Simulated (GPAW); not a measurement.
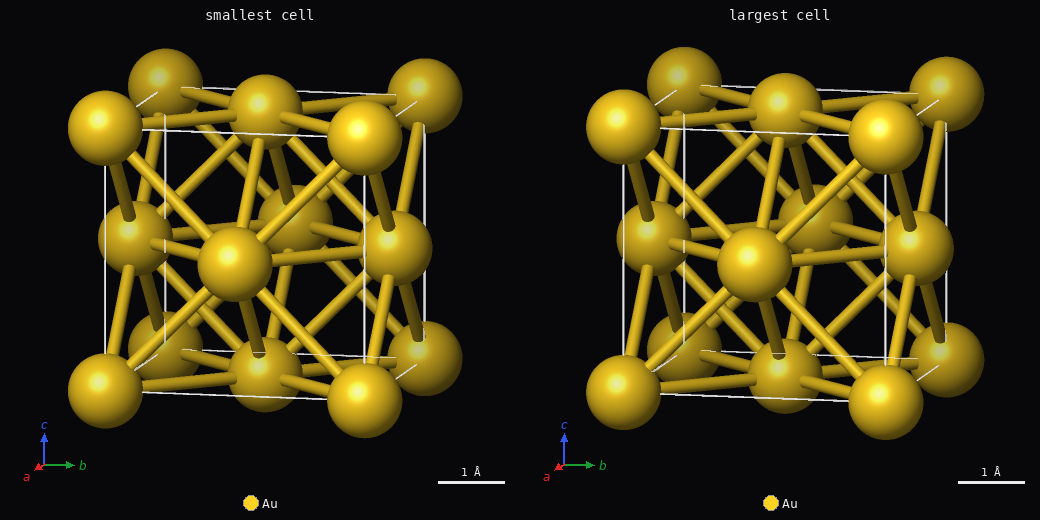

Au, face-centred cubic (Cu type), space group Fm-3m (No. 225), relaxed (cell and atoms, zero pressure) with five choices of dispersion term on top of PBEsol; the smallest and the largest of the relaxed conventional cells are drawn to one scale (sticks follow a distance rule). The start was a structure as deposited in the Crystallography Open Database.

Alike in all runs: GPAW 26.7.0; functional PBEsol; potentials PAW data sets generated in the run's folder for this functional; cutoff 600 eV; k mesh 11 × 11 × 11 on the run's cell of 1 atom; occupations fermi-dirac, width 0.05 eV; no spin polarisation; no spin-orbit coupling. All runs are metallic.

```tsv
level	volume (Å³/atom)	a (Å)
D3(BJ)-ATM	16.85	4.070
D3	16.81	4.067
D3(BJ)	16.72	4.059
D4	16.94	4.077
none	?	?
```

Q: Fill in the row of none.

A: Volume 17.28 Å³/atom; a 4.104 Å. That is the largest volume of all.

Q: Order the levels by the relaxed volume, smallest first.

A: D3(BJ) (16.72 Å³/atom), D3 (16.81 Å³/atom), D3(BJ)-ATM (16.85 Å³/atom), D4 (16.94 Å³/atom), none (17.28 Å³/atom). Rows within a few tenths of a per cent can't be told apart.

Caveat: later steps reuse the first step's grids; pairwise dispersion terms can overbind metals strongly; spin-orbit coupling is left out, which matters for Au, if less for volumes and forces than for levels.

Cost: 5 timed runs behind this needed 12 to 26 s of wall time each (median 20 s), on one thread of Intel Xeon Platinum 8488C (Sapphire Rapids). For example: PBEsol+D3 cell relaxation, 18 s; PBEsol+D4 cell relaxation, 20 s; PBEsol+D3(BJ) cell relaxation, 25 s; PBEsol cell relaxation, 26 s. Each time covers all that its run computed. The hosts were shared, so the times are rough.
